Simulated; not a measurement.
```
Ge Ti O
1.0
     1.90900    5.72700   -4.88756
    -5.72700    1.90900    4.88756
     5.72700   -1.90900    4.88756
Ge Ti O
1 9 20
Cartesian
  1.9081 5.7268 4.8818
  -1.9432 1.9015 4.8994
  0.0066 3.7844 -0.0236
  1.9008 1.9423 4.8640
  3.8506 3.8254 0.0117
  -0.0083 1.9083 2.4406
  3.8170 1.9089 2.4379
  -0.0002 5.7196 2.4352
  1.9155 3.8184 -2.4468
  1.9076 0.0072 7.3228
  -0.0112 1.8912 4.4252
  3.8172 1.9088 4.4349
  5.7491 3.8194 -0.4058
  1.9187 3.8357 -0.4623
  -3.8418 1.9069 4.4820
  1.9080 5.7268 -2.9714
  3.8234 -0.0066 2.0105
  -0.0010 3.7865 1.9825
  -3.8184 3.8489 1.9825
  3.8110 3.8242 2.0104
  0.0009 1.8858 0.3941
  3.8170 1.9087 0.4409
  0.0169 5.7163 0.4508
  1.9063 3.8408 5.2816
  1.8906 0.0102 5.3378
  1.9018 1.9027 2.8653
  5.7326 1.9150 2.8656
  1.9083 5.7270 2.9597
  -1.8785 5.7266 2.8933
  -1.9411 1.9087 2.8934
```

Computed without spin polarisation; Hubbard U of 4 eV on Ti d only.

Method: DFT PBE+U, scalar-relativistic, plane waves, PAW.

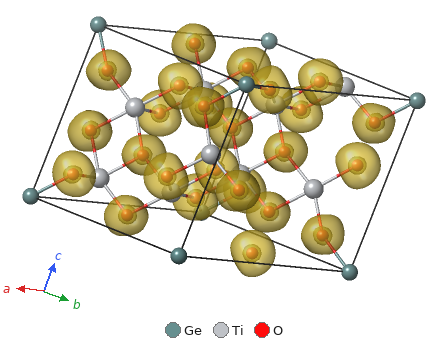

Ti₉GeO₂₀ (cell with a defect). Isosurface of the ELF at 0.7 (yellow), seen at an oblique angle. Core shells and regions of very low density are left out. Sticks mark near contacts.

In a PAW calculation such maps are meaningful between the atoms, not at the nuclei.

**What do the ELF domains correspond to?**

The surface consists of 20 regions wrapped around O (the valence shell of each), counted in one cell of 30 atoms. Any copies at cell faces, edges or corners count once.

Values along some short contacts:
Ge–O (1.92 Å): the ELF peaks at about 0.80 in the valence shell of O, 0.6 Å from its nucleus, and is about 0.45 at the midpoint. Ti–O (1.93 Å): the ELF peaks at about 0.85 in the valence shell of O, 0.6 Å from its nucleus, and is about 0.25 at the midpoint: no localised pair shows between them.

**Does the calculation give a band gap?**

It is gapped, with a Kohn–Sham gap of 2.9 eV at the computed k-points (the band edges may lie off the mesh, which would make the gap smaller).

Run time: the PBE+U relaxation behind this (30 atoms in its input) took 17 s of wall time on 4 threads of AMD EPYC 9R45 (Zen 5), with a peak memory of 1.4 GiB. Command: `dft run input.yaml --threads 4 --pin off --max-ram 10240MiB --backend cpu --events-out ev --progress --plain --runs-dir out`. The host was shared, and the program was a development build.
